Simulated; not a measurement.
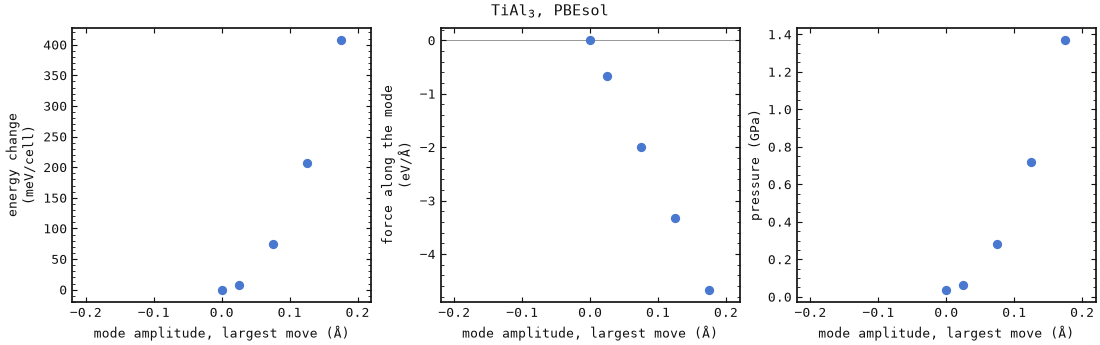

The figure shows the energy change, force along the mode and pressure against mode amplitude for TiAl₃, space group Pm-3m (No. 221).

Starting cell:
```yaml
crystal:
  lattice:
    - [3.94834, 0.00000, 0.00000]
    - [0.00000, 3.94834, 0.00000]
    - [0.00000, 0.00000, 7.89669]
  atoms:
    - { symbol: Ti, position: [0.00000, 0.00000, 0.00000] }
    - { symbol: Ti, position: [0.00000, 0.00000, 0.50000] }
    - { symbol: Al, position: [0.50000, 0.50000, 0.50000] }
    - { symbol: Al, position: [0.50000, 0.50000, 0.00000] }
    - { symbol: Al, position: [0.50000, 0.00000, 0.25000] }
    - { symbol: Al, position: [0.50000, 0.00000, 0.75000] }
    - { symbol: Al, position: [0.00000, 0.50000, 0.25000] }
    - { symbol: Al, position: [0.00000, 0.50000, 0.75000] }
```

Displacement pattern for amplitude 1 (x, y, z for each atom, in the order of the cell):
| atom | x | y | z |
| --- | --- | --- | --- |
| Ti1 | 0.00 | 0.71 | 0.00 |
| Ti2 | 0.00 | 0.71 | 0.00 |
| Al3 | 0.00 | −0.13 | 0.00 |
| Al4 | 0.00 | −0.13 | 0.00 |
| Al5 | 0.00 | −1.00 | 0.00 |
| Al6 | 0.00 | −1.00 | 0.00 |
| Al7 | 0.00 | −0.13 | 0.00 |
| Al8 | 0.00 | −0.13 | 0.00 |

Method: a normal mode of the cell frozen into a crystal at growing amplitude, by plane-wave density functional theory with PAW datasets, free energies less that of the undisturbed cell, pressure positive in compression; scalar-relativistic. Level: PBEsol, no spin polarisation.

wave cutoff 420 eV; k mesh 12×12×6; occupations Gaussian; smearing width 0.15 eV; k shift (0, 0, 0) (mesh steps); start relaxed.

The points at mode amplitude −0.15, −0.05, 0.1 and 0.2 follow from computed ones by symmetry.

The points at mode amplitude −0.200 Å, −0.150 Å, −0.100 Å, −0.050 Å, 0.050 Å, 0.100 Å, 0.150 Å and 0.200 Å are left out of the plot. What values does the calculation give there?

| mode amplitude, largest move (Å) | energy change (meV/cell) | force along the mode (eV/Å) | pressure (GPa) |
| --- | --- | --- | --- |
| −0.200 | 532.2 | 5.3 | 1.772 |
| −0.150 | 298.8 | 4.0 | 1.017 |
| −0.100 | 132.6 | 2.7 | 0.474 |
| −0.050 | 33.1 | 1.3 | 0.147 |
| 0.050 | 33.1 | −1.3 | 0.147 |
| 0.100 | 132.6 | −2.7 | 0.474 |
| 0.150 | 298.8 | −4.0 | 1.017 |
| 0.200 | 532.2 | −5.3 | 1.772 |

Timing: 9 of the runs behind this (PBEsol single point; inputs of 8 atoms) took 9 to 32 s of wall time each (median 26 s), on 2 threads of Arm Neoverse V2. Launch command: `dft run input.yaml --threads 2 --pin off --max-ram 5120MiB --backend cpu --events-out ev --progress --plain --runs-dir out`. The hosts were shared with other jobs. The program was a development build.
